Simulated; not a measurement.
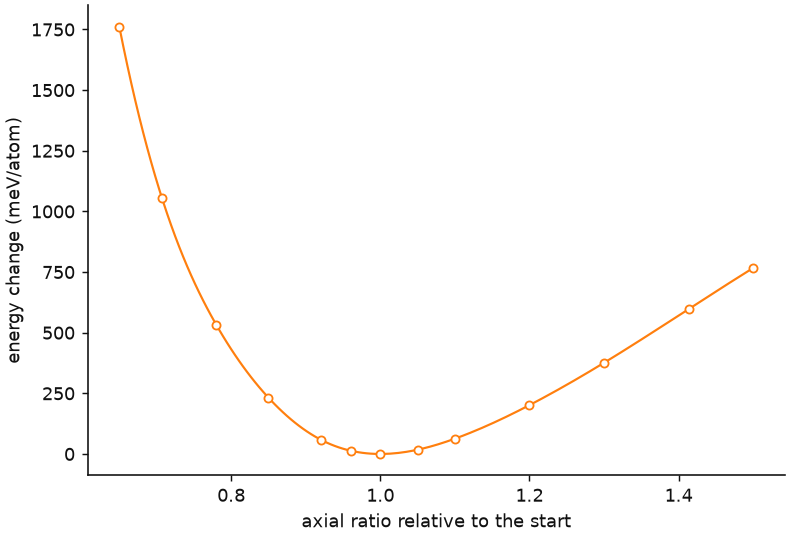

Plotted: energy change against relative axial ratio for SnSe, space group Fm-3m (No. 225).

Cell as given: a = 4.167 Å, b = 4.167 Å, c = 4.167 Å, α = 60.00°, β = 60.00°, γ = 60.00°; 2 atoms.

How it was computed, with an electronic-structure code: deformation of a crystal at fixed volume, lengths along the axis scaled against those across it, fractional coordinates fixed, by plane-wave density functional theory with PAW datasets, free energies less that of the undisturbed cell; scalar-relativistic. Level: LDA, no spin polarisation.

wave cutoff 420 eV; k mesh 10×10×10; occupations Gaussian; smearing width 0.05 eV; k shift (0, 0, 0) (mesh steps); start relaxed; path tetragonal; axis direction (0, 0, 1) (Cartesian unit vector).

Tabulate the plotted points.

```
axial ratio relative to the start  energy change (meV/atom)
                            0.650                      1761
                            0.707                      1057
                            0.780                       533
                            0.850                       232
                            0.920                        59
                            0.960                        14
                            1.000                         0
                            1.050                        18
                            1.100                        63
                            1.200                       201
                            1.300                       376
                            1.414                       598
                            1.500                       767
```

Note: gap closes along the scan on a mesh chosen for the insulator.

Time and hardware: 13 of the runs behind this (LDA single point; inputs of 2 atoms) took 7.9 to 15 s of wall time each (median 12 s), on one thread of Intel Xeon at 2.5 GHz (Skylake/Cascade Lake). Launch command: `dft run input.yaml --threads 1 --pin off --max-ram 2560MiB --backend cpu --events-out ev --progress --plain --runs-dir out`. The hosts were shared with other jobs. The program was a development build.
